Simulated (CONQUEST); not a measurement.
# Energy of RbBr along an even scaling of the cell

System: RbBr (Fm-3m, 4 atoms in the cell).
Method: Kohn-Sham DFT of a periodic cell, PBE, PseudoDojo NC PBE, no spin polarisation (CONQUEST 1.3).

The 7 runs differ only in the geometry, by an even scaling of the cell at fixed fractional positions. The structure derives from an entry of the Crystallography Open Database.

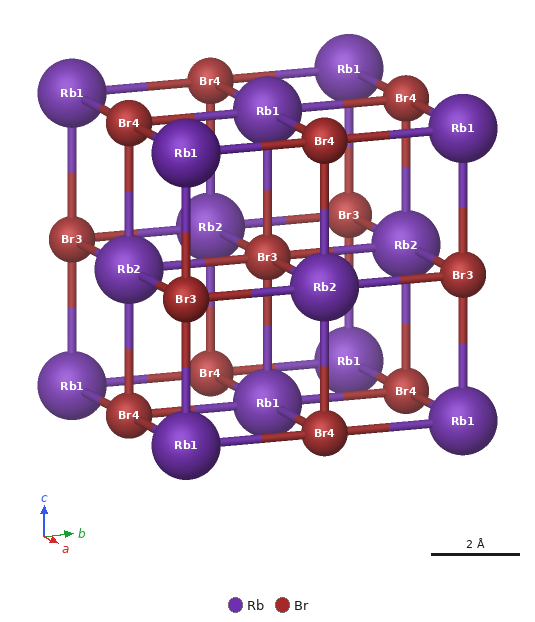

Figure 1. The structure of run 4 (ball-and-stick view of the cell 2 times as large as that of the calculation, set on its symmetry axes, seen slightly off an axis; atoms are numbered from 1 in the order of the input).

## Input of run 4
```
IO.Title RbBr
IO.Coordinates coords.dat
IO.FractionalAtomicCoords T
IO.Iprint 2
IO.Iprint_init 1
General.NumberOfSpecies 2
General.PseudopotentialType hamann
AtomMove.TypeOfRun static
AtomMove.FullStress T
Grid.PointsAlongX 48
Grid.PointsAlongY 48
Grid.PointsAlongZ 64
DM.SolutionMethod diagon
Diag.MPMesh T
Diag.GammaCentred T
Diag.MPMeshX 6
Diag.MPMeshY 6
Diag.MPMeshZ 4
Diag.kT 0.00183747
minE.SCTolerance 1e-6
SC.MaxIters 100
IO.AtomChargeOutput T
%block ChemicalSpeciesLabel
1 85.470 Rb
2 79.900 Br
%endblock
```

Command:
```bash
OMP_NUM_THREADS=1 Conquest
```

Lattice vectors (Å) and fractional positions of run 4:
```
   4.846510    0.000000    0.000000
   0.000000    4.846510    0.000000
   0.000000    0.000000    6.854000
Rb  0.000000  0.000000  0.000000
Rb  0.500000  0.500000  0.500000
Br  0.000000  0.000000  0.500000
Br  0.500000  0.500000  0.000000
```

Run 3 has the same physical settings and fractional positions; its lattice vectors (Å) are:
```
   4.813982    0.000000    0.000000
   0.000000    4.813982    0.000000
   0.000000    0.000000    6.807999
```

## Results, with one run withheld

```csv
run,volume per atom (Å³),"free energy per atom, from the lowest run given (meV)",pressure (GPa),gap on the mesh (eV)
1,37.833,27.91,2.30,4.41
2,38.638,18.06,1.70,4.34
3,39.443,?,?,?
4,40.248,4.94,0.90,4.21
5,41.053,1.52,0.48,4.15
6,41.858,0.00,0.11,4.09
7,42.663,0.20,−0.18,4.03
```

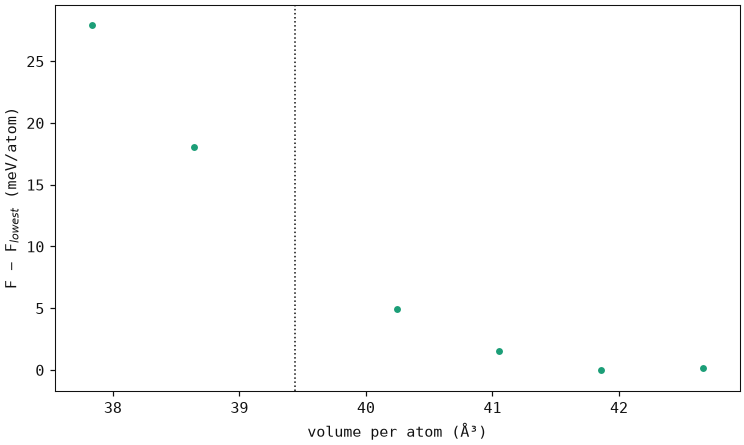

Figure 2. Free energy per atom of the runs given; the dotted line marks run 3.

Estimate the energy of run 3 from the others.

A cubic polynomial in V^(−2/3) (the Birch–Murnaghan form), fitted to the 6 runs given, misses them by at most 0.03 meV per atom. With x = V^(−2/3) − 0.08504 Å⁻², it reads F = 4.5559 + 3750.4 x + 7.2807e+05 x² − 8.3097e+06 x³ (meV per atom). At run 3 it gives 10.43 meV per atom, and the run itself gives 10.51. The slope of the fit gives a pressure −dF/dV of 1.30 GPa there, and the run prints 1.32 GPa. The fit has its minimum at 42.148 Å³ per atom, where V d²F/dV² gives 18.2 GPa: the bulk modulus at this level, since symmetry fixes the shape and the positions. The gap on the mesh goes, without turning, from 4.41 eV in run 1 to 4.03 eV in run 7; run 3 has 4.28 eV. These are gaps of this functional on this mesh, which can miss the band edges; they aren't the measured gap.

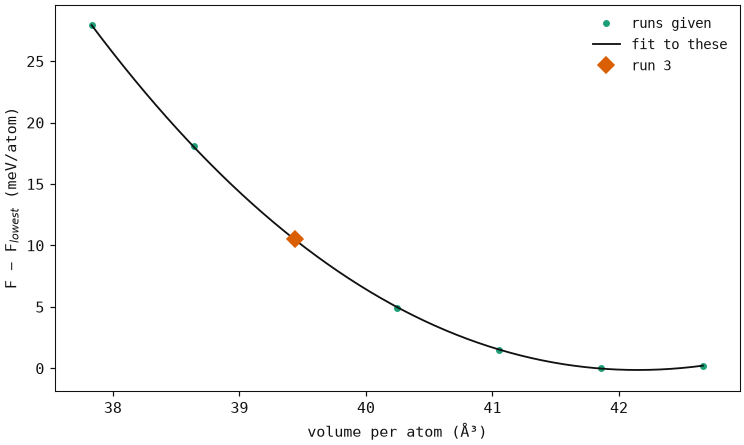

Figure 3. The fit and the withheld run.

## Some lines of the output (run 3)
```
[...]
      Using Fermi-Dirac smearing
          DFT Total Energy                 :       -85.804164275960431 Ha
          DFT Total Energy                 :       -85.820316521426207 Ha
          DFT Total Energy                 :       -85.820503035199664 Ha
          DFT Total Energy                 :       -85.820524618760047 Ha
          DFT Total Energy                 :       -85.820524699667246 Ha
          DFT Total Energy                 :       -85.820524778899838 Ha
      |* DFT total energy        =       -85.820524778899838 Ha
    force: Average pressure:      1.32383089 GPa
```

Notes: Points of doubt noted for this run: small atomic basis. With a small basis of atomic orbitals these values can differ much from converged plane-wave results.

Time and hardware: 7 timed runs behind this (PBE equation of state) needed 21 to 24 s of wall time each (median 23 s), on one thread of Intel Xeon Platinum 8488C (Sapphire Rapids). The hosts were shared with other jobs.
